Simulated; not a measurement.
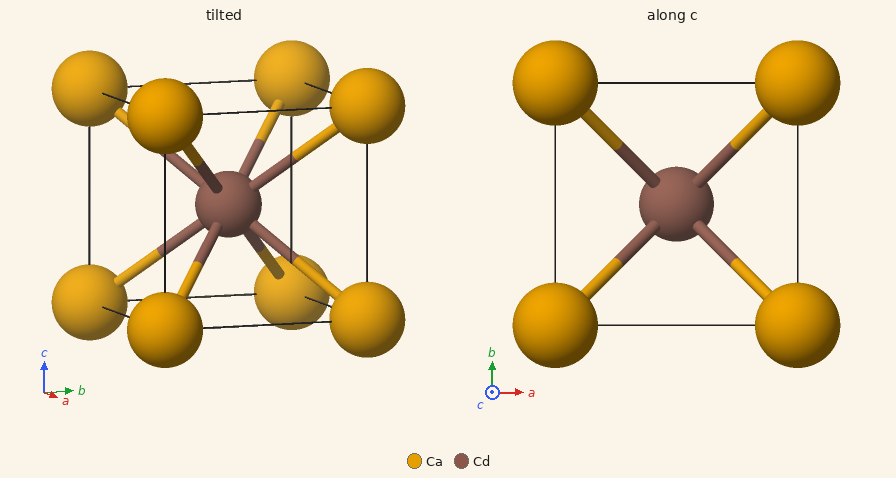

This ball-and-stick model is shown slightly off an axis and along the c axis. Thin lines show the conventional unit cell, with boundary atoms drawn in all their periodic places. Cell: a = 3.85 Å, b = 3.85 Å, c = 3.85 Å, α = 90.00°, β = 90.00°, γ = 90.00°.

The structure comes from a structure listed in the Materials Project. Earlier steps of the study may have refined or changed the cell and positions. It was the input of a calculation with the program.

**Caption:**

The compound is CaCd. Space group Pm-3m (No. 221), lattice primitive cubic. Among the common structure types it is caesium chloride (CsCl, B2) type. The cell has 2 atoms, namely 1 Ca, 1 Cd. The coordination shell of Ca holds eight Cd in a cubic arrangement at about 3.3 Å. Each Cd has eight Ca in a cubic arrangement at about 3.3 Å. The bonds build a three-dimensional framework.

All computed values are from DFT PBE, scalar-relativistic, plane waves, PAW. Settings: a cutoff energy of 420 eV, a 12×12×12 k-point mesh, Gaussian smearing of 0.1 eV, no spin polarisation.

**Is the electronic structure metallic or gapped?**

No gap: in this calculation bands cross the Fermi level.

**How charged are the atoms, by the Bader scheme?**

Ca +1.24 e; Cd -1.24 e.

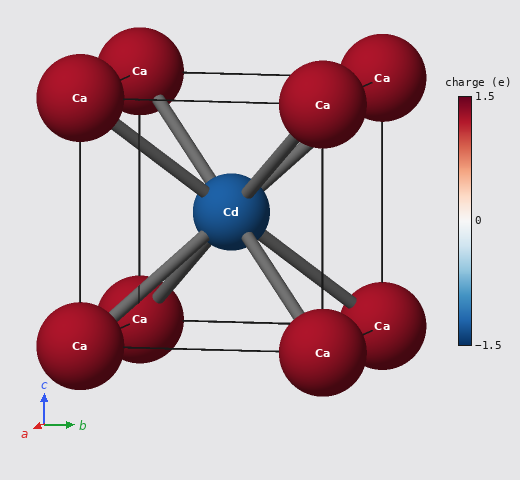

The atoms coloured by those charges. The run's cell of 2 atoms is drawn.

**Is the structure in equilibrium?**

Yes. All forces vanish to within 0.01 eV/Å. The pressure is 0.0 GPa, close to zero.

Cost: a run of the PBE single point behind this (2 atoms in its input) needed 21 s on one thread of Arm Neoverse V1. The command was `dft run input.yaml --threads 1 --pin off --max-ram 2560MiB --backend cpu --events-out ev --progress --plain --runs-dir out`. The host was shared with other jobs. The program was a development build.
